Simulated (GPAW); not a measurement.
# ScAl3 (Pm-3m) in GPAW: notebook

The runs below take ScAl3 through band structure, equation of state, with LDA, vdW-DF-cx.

All numbers are computed with GPAW 26.7.0; they aren't measurements. Logs are shortened: lines on timing, memory, paths and dates and some standing lists are left out, and cuts for length are marked. The log counts tension as positive stress, the text compression.

**Measured values to compare with.**

From “A Combined Experimental and First-Principles Based Assessment of Finite-Temperature Thermodynamic Properties of Intermetallic Al3Sc”, 2021, pmc:8067998, for a bulk crystal of ScAl3 at 298 K: bulk modulus 91.5 ± 1.1 GPa.

The runs below are set against these values where they give the same quantity.

## 1. Starting point

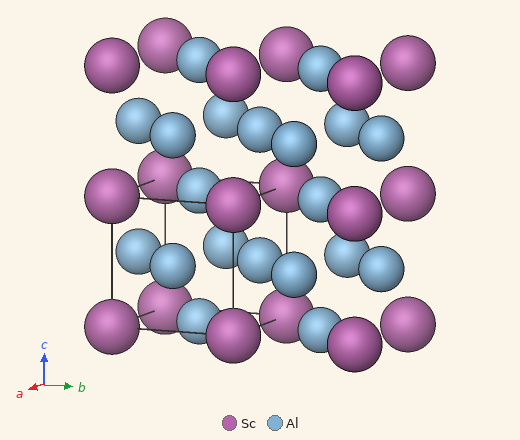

The structure, seen slightly off an axis (scandium pink, aluminium light blue).

The cell is a database's computed one.

## 2. Band structure, LDA

run.py

```python
from ase.dft.bandgap import bandgap
from ase.io import read, write
from ase.units import GPa
from gpaw import GPAW, PW

atoms = read('ScAl3.cif')

calc = GPAW(mode=PW(600),
            xc='LDA',
            kpts={'size': (5, 5, 5), 'gamma': True},
            occupations={'name': 'fermi-dirac', 'width': 0.05},
            nbands=22,
            convergence={'density': 1e-05, 'energy': 1e-05},
            maxiter=150,
            txt='gpaw.txt')
atoms.calc = calc
energy = atoms.get_potential_energy()
forces = atoms.get_forces()
stress = atoms.get_stress()
calc.write('gs.gpw')
write('result.traj', atoms)
print(f'Energy: {energy:.6f} eV')
print('Forces (eV/A):')
print(forces.round(4))
print('Stress (GPa):', (stress / GPa).round(3))
print('Fermi level:', round(calc.get_fermi_level(), 4), 'eV')
print(f'Gap: {bandgap(calc)[0]:.4f} eV, direct: {bandgap(calc, direct=True)[0]:.4f} eV')

path = atoms.cell.bandpath('GXMGRX,MR', npoints=100, eps=1e-4)
bs_calc = calc.fixed_density(kpts=path, symmetry='off', nbands=36,
                             convergence={'bands': 'CBM+6.0', 'eigenstates': 1e-6}, txt='bands.txt')
bs = bs_calc.band_structure()
bs.write('bs.json')
print(f'Gap on the path: {bandgap(bs_calc)[0]:.4f} eV')
```

ScAl3.cif

```cif
data_ScAl3
_cell_length_a 4.08780657
_cell_length_b 4.08780657
_cell_length_c 4.08780657
_cell_angle_alpha 90.00000000
_cell_angle_beta 90.00000000
_cell_angle_gamma 90.00000000
_space_group_name_H-M_alt 'Pm-3m'
_space_group_name_Hall '-P 4 2 3'
_space_group_IT_number 221
loop_
_space_group_symop_operation_xyz
'x,y,z'
'-x,-y,-z'
'-y,x,z'
'y,-x,-z'
'-x,-y,z'
'x,y,-z'
'y,-x,z'
'-y,x,-z'
'x,-y,-z'
'-x,y,z'
'-y,-x,-z'
'y,x,z'
'-x,y,-z'
'x,-y,z'
'y,x,-z'
'-y,-x,z'
'z,x,y'
'-z,-x,-y'
'z,-y,x'
'-z,y,-x'
'z,-x,-y'
'-z,x,y'
'z,y,-x'
'-z,-y,x'
'-z,x,-y'
'z,-x,y'
'-z,-y,-x'
'z,y,x'
'-z,-x,y'
'z,x,-y'
'-z,y,x'
'z,-y,-x'
'y,z,x'
'-y,-z,-x'
'x,z,-y'
'-x,-z,y'
'-y,z,-x'
'y,-z,x'
'-x,z,y'
'x,-z,-y'
'-y,-z,x'
'y,z,-x'
'-x,-z,-y'
'x,z,y'
'y,-z,-x'
'-y,z,x'
'x,-z,y'
'-x,z,-y'
loop_
_atom_site_label
_atom_site_type_symbol
_atom_site_symmetry_multiplicity
_atom_site_Wyckoff_symbol
_atom_site_fract_x
_atom_site_fract_y
_atom_site_fract_z
_atom_site_occupancy
Sc1 Sc 1 a 0.0000000000 0.0000000000 0.0000000000 1
Al1 Al 3 c 0.5000000000 0.5000000000 0.0000000000 1
```

Potentials or basis: the program's PAW data sets (release 1.2.1) made for this functional, pw.

Launch:

```console
> OMP_NUM_THREADS=1 python run.py
```

gpaw.txt:

```text
__  _  _
 | _ |_)|_||  |
 |__||  | ||/\| - 26.7.0

Input parameters:
  mode=PW(ecut=600.0),
  convergence={'density': 1e-05, 'energy': 1e-05},
  kpts=MonkhorstPack(size=(5, 5, 5), gamma=True),
  maxiter=150,
  nbands=22,
  occupations=Occupations(name='fermi-dirac', width=0.05),
  xc=XC(name='LDA')

Diagonalizing LCAO Hamiltonian
Converting LCAO to pw mode
    .---------.
   /|         |
  / |         |
 *  |         |
 | Al         |
 |  .---------.
 | /  All    /
 |/         /
 Sc--------*

Atoms  # Å, Bohr magnetons
|   | symbol |        x |        y |        z |    initial magnetic moments |
|---|--------|----------|----------|----------|-----------------------------|
| 0 |     Sc | 0.000000 | 0.000000 | 0.000000 | ( 0.0000,  0.0000,  0.0000) |
| 1 |     Al | 2.043903 | 2.043903 | 0.000000 | ( 0.0000,  0.0000,  0.0000) |
| 2 |     Al | 0.000000 | 2.043903 | 2.043903 | ( 0.0000,  0.0000,  0.0000) |
| 3 |     Al | 2.043903 | 0.000000 | 2.043903 | ( 0.0000,  0.0000,  0.0000) |

Unit cell  # Å
| periodic |        x |        y |        z |  lengths |    angles |
|----------|----------|----------|----------|----------|-----------|
|      yes | 4.087807 | 0.000000 | 0.000000 | 4.087807 | 90.000000 |
|      yes | 0.000000 | 4.087807 | 0.000000 | 4.087807 | 90.000000 |
|      yes | 0.000000 | 0.000000 | 4.087807 | 4.087807 | 90.000000 |

Number of symmetries: 48
Symmetry operations  # r_c * U_cc + t_c -> r_c
|    | kind |            matrix            |
|----|------|------------------------------|
|  0 |  E   |  1, 0, 0,  0, 1, 0,  0, 0, 1 |
|  1 |  σ   |  1, 0, 0,  0, 1, 0,  0, 0,-1 |
|  2 |  σ   |  1, 0, 0,  0, 0, 1,  0, 1, 0 |
|  3 |  C4  |  1, 0, 0,  0, 0, 1,  0,-1, 0 |
|  4 |  C4  |  1, 0, 0,  0, 0,-1,  0, 1, 0 |
|  5 |  σ   |  1, 0, 0,  0, 0,-1,  0,-1, 0 |
|  6 |  σ   |  1, 0, 0,  0,-1, 0,  0, 0, 1 |
|  7 |  C2  |  1, 0, 0,  0,-1, 0,  0, 0,-1 |
|  8 |  σ   |  0, 1, 0,  1, 0, 0,  0, 0, 1 |
|  9 |  C2  |  0, 1, 0,  1, 0, 0,  0, 0,-1 |
| 10 |  C3  |  0, 1, 0,  0, 0, 1,  1, 0, 0 |
| 11 |  S6  |  0, 1, 0,  0, 0, 1, -1, 0, 0 |
| 12 |  S6  |  0, 1, 0,  0, 0,-1,  1, 0, 0 |
| 13 |  C3  |  0, 1, 0,  0, 0,-1, -1, 0, 0 |
| 14 |  C4  |  0, 1, 0, -1, 0, 0,  0, 0, 1 |
| 15 |  S4  |  0, 1, 0, -1, 0, 0,  0, 0,-1 |
| 16 |  C3  |  0, 0, 1,  1, 0, 0,  0, 1, 0 |
| 17 |  S6  |  0, 0, 1,  1, 0, 0,  0,-1, 0 |
| 18 |  σ   |  0, 0, 1,  0, 1, 0,  1, 0, 0 |
| 19 |  C4  |  0, 0, 1,  0, 1, 0, -1, 0, 0 |
| 20 |  C2  |  0, 0, 1,  0,-1, 0,  1, 0, 0 |
| 21 |  S4  |  0, 0, 1,  0,-1, 0, -1, 0, 0 |
| 22 |  S6  |  0, 0, 1, -1, 0, 0,  0, 1, 0 |
| 23 |  C3  |  0, 0, 1, -1, 0, 0,  0,-1, 0 |
| 24 |  S6  |  0, 0,-1,  1, 0, 0,  0, 1, 0 |
| 25 |  C3  |  0, 0,-1,  1, 0, 0,  0,-1, 0 |
| 26 |  C4  |  0, 0,-1,  0, 1, 0,  1, 0, 0 |
| 27 |  σ   |  0, 0,-1,  0, 1, 0, -1, 0, 0 |
| 28 |  S4  |  0, 0,-1,  0,-1, 0,  1, 0, 0 |
| 29 |  C2  |  0, 0,-1,  0,-1, 0, -1, 0, 0 |
| 30 |  C3  |  0, 0,-1, -1, 0, 0,  0, 1, 0 |
| 31 |  S6  |  0, 0,-1, -1, 0, 0,  0,-1, 0 |
| 32 |  C4  |  0,-1, 0,  1, 0, 0,  0, 0, 1 |
| 33 |  S4  |  0,-1, 0,  1, 0, 0,  0, 0,-1 |
| 34 |  S6  |  0,-1, 0,  0, 0, 1,  1, 0, 0 |
| 35 |  C3  |  0,-1, 0,  0, 0, 1, -1, 0, 0 |
| 36 |  C3  |  0,-1, 0,  0, 0,-1,  1, 0, 0 |
| 37 |  S6  |  0,-1, 0,  0, 0,-1, -1, 0, 0 |
| 38 |  σ   |  0,-1, 0, -1, 0, 0,  0, 0, 1 |
| 39 |  C2  |  0,-1, 0, -1, 0, 0,  0, 0,-1 |
| 40 |  σ   | -1, 0, 0,  0, 1, 0,  0, 0, 1 |
| 41 |  C2  | -1, 0, 0,  0, 1, 0,  0, 0,-1 |
| 42 |  C2  | -1, 0, 0,  0, 0, 1,  0, 1, 0 |
| 43 |  S4  | -1, 0, 0,  0, 0, 1,  0,-1, 0 |
| 44 |  S4  | -1, 0, 0,  0, 0,-1,  0, 1, 0 |
| 45 |  C2  | -1, 0, 0,  0, 0,-1,  0,-1, 0 |
| 46 |  C2  | -1, 0, 0,  0,-1, 0,  0, 0, 1 |
| 47 |  i   | -1, 0, 0,  0,-1, 0,  0, 0,-1 |

BZ-sampling:
  Number of BZ points: 125
  Number of IBZ points: 10

  Monkhorst-Pack size: [5, 5, 5]
  Monkhorst-Pack shift: [0, 0, 0]

K-points  # in reciprocal-cell coordinates
|   |                                coordinates |     weight |
|---|--------------------------------------------|------------|
| 0 | (  0.00000000,   0.00000000,   0.00000000) | 0.00800000 |
| 1 | (  0.20000000,   0.00000000,   0.00000000) | 0.04800000 |
| 2 | (  0.20000000,   0.20000000,   0.00000000) | 0.09600000 |
| 3 | (  0.20000000,   0.20000000,   0.20000000) | 0.06400000 |
| 4 | (  0.40000000,   0.00000000,   0.00000000) | 0.04800000 |
| 5 | (  0.40000000,   0.20000000,   0.00000000) | 0.19200000 |
| 6 | (  0.40000000,   0.20000000,   0.20000000) | 0.19200000 |
| 7 | (  0.40000000,   0.40000000,   0.00000000) | 0.09600000 |
| 8 | (  0.40000000,   0.40000000,   0.20000000) | 0.19200000 |
| 9 | (  0.40000000,   0.40000000,   0.40000000) | 0.06400000 |

Plane wave coefficients: 2301
Cutoff: 600.0 eV

Spin-components: 1 (collinear spins)
Bands:           22
Projectors:      21
Spin-degeneracy: 2
Datatype:        complex128

Parallelization:
  kpt:    1
  domain: 1
  band:   1

Density:
  Valence electrons: 20.0
  Components: 1
  Grid points: [24 24 24]
  Charge: 0.0  # |e|

Potential:
  Grid points: [24 24 24]

species:
  Sc:
    name:    Scandium
    Z:       21.0
    valence: 11
    core:    10
    charge:  0.0  # [|e|]
    compensation charges:
      type: gauss
      rc: 0.39  # [Å]
      lmax: 2
    cutoffs:
      filter: 2.14  # [Å]
      core: 1.08  # [Å]
    projectors
    | kind |    occ | energy [eV] | rcut [Å] |
    |------|--------|-------------|----------|
    |   3s |  2.000 |     -54.706 |    1.228 |
    |   4s |  2.000 |      -4.292 |    1.228 |
    |   3p |  6.000 |     -33.568 |    1.281 |
    |   4p |  0.000 |      -1.520 |    1.281 |
    |   3d |  1.000 |      -3.425 |    1.196 |
    |    d |        |      23.786 |    1.196 |

    Using partial waves for Sc as LCAO basis

  Al:
    name:    Aluminium
    Z:       13.0
    valence: 3
    core:    10
    charge:  0.0  # [|e|]
    compensation charges:
      type: gauss
      rc: 0.34  # [Å]
      lmax: 2
    cutoffs:
      filter: 1.91  # [Å]
      core: 2.36  # [Å]
    projectors
    | kind |    occ | energy [eV] | rcut [Å] |
    |------|--------|-------------|----------|
    |   3s |  2.000 |      -7.830 |    1.085 |
    |   3p |  1.000 |      -2.783 |    1.085 |
    |    s |        |      19.382 |    1.085 |
    |    p |        |      24.428 |    1.085 |
    |    d |        |       0.000 |    1.085 |

    Using partial waves for Al as LCAO basis

Reference energy: -40476.892134  # eV

eigensolver:
  PPCG
  Converge bands: occupied
  niter=2

density mixing:
  MSR1-Mixer
  Pratt-step length: 0.05
  Maximum mixing coefficient: 0.75
  Old densities: 10
  SVD Regularization: 0.005
  Good broyden scale: 1.0
  Trust region scale: 1.0
  Backstep threshold: 4.0
  History deletion threshold: 6.0
  Fourier metric: weight=20.0, sigma=0.015

occupation numbers:
  Fermi-Dirac:
    width: 0.0500  # eV

poisson solver:
  ecut: 4800.0  # eV

xc functional:
  name: None

convergence criteria:
- Maximum integral of absolute [dens]ity change: 1e-05 electrons / valence electron
- Maximum [total energy] change in last 3 cyles: 1e-05 eV / valence electron
- Maximum integral of absolute [eigenst]ate change: 4e-08 eV^2 / valence electron
maximum number of iterations: 150

SCF iterations
|iter     | |      energy | eigst |  dens |
|---------|-|-------------|-------|-------|
|iter:   1| |  -19.780531 | +0.25 |       |
|iter:   2| |  -19.777382 | -1.60 | -1.18 |
|iter:   3| |  -19.717149 | -1.96 | -1.21 |
|iter:   4| |  -19.717592 | -3.05 | -1.78 |
|iter:   5| |  -19.717638 | -3.70 | -2.33 |
|iter:   6| |  -19.717176 | -4.18 | -2.65 |
|iter:   7| |  -19.717177 | -5.91 | -3.44 |
|iter:   8| |  -19.717177c| -7.60c| -4.03 |
|iter:   9| |  -19.717177c| -9.05c| -4.84 |
|iter:  10| |  -19.717177c| -8.68c| -5.64c|

Converged in 10 steps
Energy contributions relative to reference atoms: (reference = -40476.892134)

Energy contributions:
  Kinetic:          14.584226
  Coulomb:          -7.877403
  Zero:              0.171527
  External:          0.000000
  Xc:              -26.588189
  Entropy:          -0.014678
  Spinorbit:         0.000000
  ----------------------------
  Free energy:     -19.724516
  Extrapolated:    -19.717177

dipole moment: (-18.002642, -18.002642, -18.002642)  # |e|*Ang

Fermi level: 7.261
Eigenvalues  # (at kpt = [0.000, 0.000, 0.000])
| band index |      eig [eV] | occ [0-2] |
|------------|---------------|-----------|
|          0 |       -41.365 |     2.000 |
|        ... |               |           |
|          2 |       -20.348 |     2.000 |
|          3 |       -20.348 |     2.000 |
|          4 |        -2.839 |     2.000 |
|          5 |         4.501 |     2.000 |
|          6 |         4.501 |     2.000 |
|          7 |         5.373 |     2.000 |
[... 8 lines left out ...]
|         16 |        12.396 |     0.000 |
|         17 |        12.396 |     0.000 |
|        ... |               |           |
|         21 |        15.546 |     0.000 |

No gap
No difference between direct/indirect transitions

Forces  # eV/Ang
|        x |        y |        z |
|----------|----------|----------|
|  0.00000 |  0.00000 |  0.00000 |  # Sc   0
|  0.00000 |  0.00000 |  0.00000 |  # Al   1
|  0.00000 | -0.00000 | -0.00000 |  # Al   2
| -0.00000 |  0.00000 |  0.00000 |  # Al   3

Stress tensor  # eV/Ang^3
|        x |        y |        z |
|----------|----------|----------|
| 0.022909 | 0.000000 | 0.000000 |
| 0.000000 | 0.022909 | 0.000000 |
| 0.000000 | 0.000000 | 0.022909 |

# Writing to gs.gpw (mode='')
```

Wall time 77 s (1 thread of Intel Xeon at 2.80GHz (Skylake/Cascade Lake), shared host); peak memory 0.37 GiB.

Results:

* Free energy: -19.7245 eV
* Pressure: -3.7 GPa
* Band gap along the path: none (metal or under the smearing width)

Levels at the corners of the path, in eV from the Fermi level:
```tsv
point	band 7	band 8	band 9	band 10	band 11	band 12	band 13	band 14
Γ	-2.76	-1.89	-1.89	-1.89	1.14	1.14	1.14	1.20
X	-1.82	-1.82	-1.60	0.66	0.91	0.91	1.30	1.47
M	-5.72	-4.45	-0.67	-0.67	1.13	1.25	1.89	2.29
Γ	-2.76	-1.89	-1.89	-1.89	1.14	1.14	1.14	1.20
R	-4.92	-4.51	-3.02	-3.02	-3.02	0.82	2.39	2.39
X	-1.82	-1.82	-1.60	0.66	0.91	0.91	1.30	1.47
M	-5.72	-4.45	-0.67	-0.67	1.13	1.25	1.89	2.29
R	-4.92	-4.51	-3.02	-3.02	-3.02	0.82	2.39	2.39
```

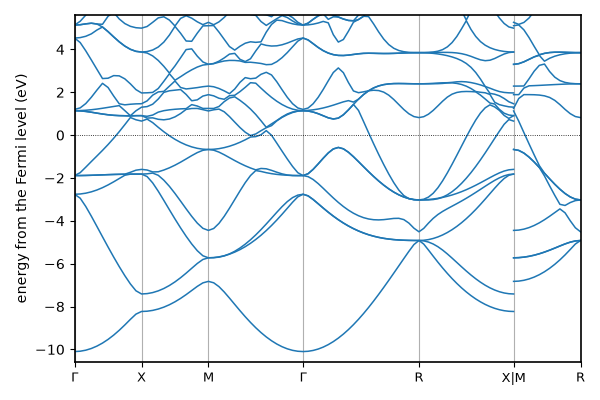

Bands along the path. Deeper bands lie below the picture.

## 3. Equation of state, vdW-DF-cx

run.py

```python
from ase.eos import EquationOfState
from ase.io import Trajectory, read
from ase.units import GPa
from gpaw import GPAW, PW

atoms = read('ScAl3.xyz')

traj = Trajectory('eos.traj', 'w')
volumes, energies = [], []
for x in [0.94, 0.96, 0.98, 1.0, 1.02, 1.04, 1.06]:
    a = atoms.copy()
    a.set_cell(atoms.cell * x**(1 / 3), scale_atoms=True)
    calc = GPAW(mode=PW(600),
                xc={'name': 'vdW-DF-cx', 'backend': 'libvdwxc'},
                kpts={'size': (5, 5, 5), 'gamma': True},
                occupations={'name': 'fermi-dirac', 'width': 0.05},
                nbands=22,
                convergence={'density': 1e-05, 'energy': 1e-05},
                maxiter=150,
                txt=f'eos-{x:.2f}.txt')
    a.calc = calc
    energies.append(a.get_potential_energy(force_consistent=True))
    volumes.append(a.get_volume())
    calc.write(f'eos-{x:.2f}.gpw')
    traj.write(a)
    print(f'{x:.2f} {volumes[-1]:10.4f} A^3 {energies[-1]:14.6f} eV', flush=True)

v0, e0, B = EquationOfState(volumes, energies, eos='birchmurnaghan').fit()
print(f'V0 = {v0:.4f} A^3, E0 = {e0:.6f} eV, B0 = {B / GPa:.2f} GPa')
```

ScAl3.xyz

```xyz
4
Lattice="4.0878065700 0.0000000000 0.0000000000 0.0000000000 4.0878065700 0.0000000000 0.0000000000 0.0000000000 4.0878065700" Properties=species:S:1:pos:R:3 pbc="T T T"
Sc     0.0000000000      0.0000000000      0.0000000000
Al     2.0439032850      2.0439032850      0.0000000000
Al     0.0000000000      2.0439032850      2.0439032850
Al     2.0439032850      0.0000000000      2.0439032850
```

Potentials or basis: GPAW PAW data sets (gpaw-data 1.2.1), pw.

Launch:

```console
> OMP_NUM_THREADS=1 python run.py
```

Run time: 84 s. Hardware: 1 thread of Intel Xeon at 2.80GHz (Skylake/Cascade Lake), shared host; peak memory 0.26 GiB.

It converged, with:

```yaml
Equilibrium_volume: 17.28 Å³/atom
Bulk_modulus: 88 GPa
Pressure_derivative_of_the_bulk_modulus: 4.1
```

Energy against volume, from the lowest point:
```
volume (Å³/atom)  energy (meV/atom)
          16.052              27.01
          16.394              13.45
          16.735               4.73
          17.077               0.38
          17.419               0.00
          17.760               3.19
          18.102               9.62
```

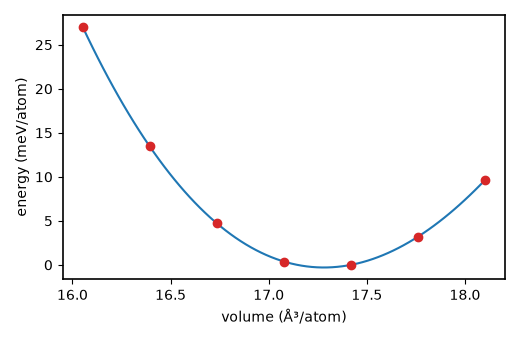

E(V) and its fit.

Caveat: the PAW data sets were made with another functional, which shifts forces and pressure a little.

## 4. How close it comes

Step 3. Against the measured bulk modulus of ScAl3, 91.5 GPa (298 K; quoted in “A Combined Experimental and First-Principles Based Assessment of Finite-Temperature Thermodynamic Properties of Intermetallic Al3Sc”, 2021, pmc:8067998), the calculated 88 GPa is off by -3.5 %. The fit is for a static lattice scaled at fixed shape and fixed fractional positions.
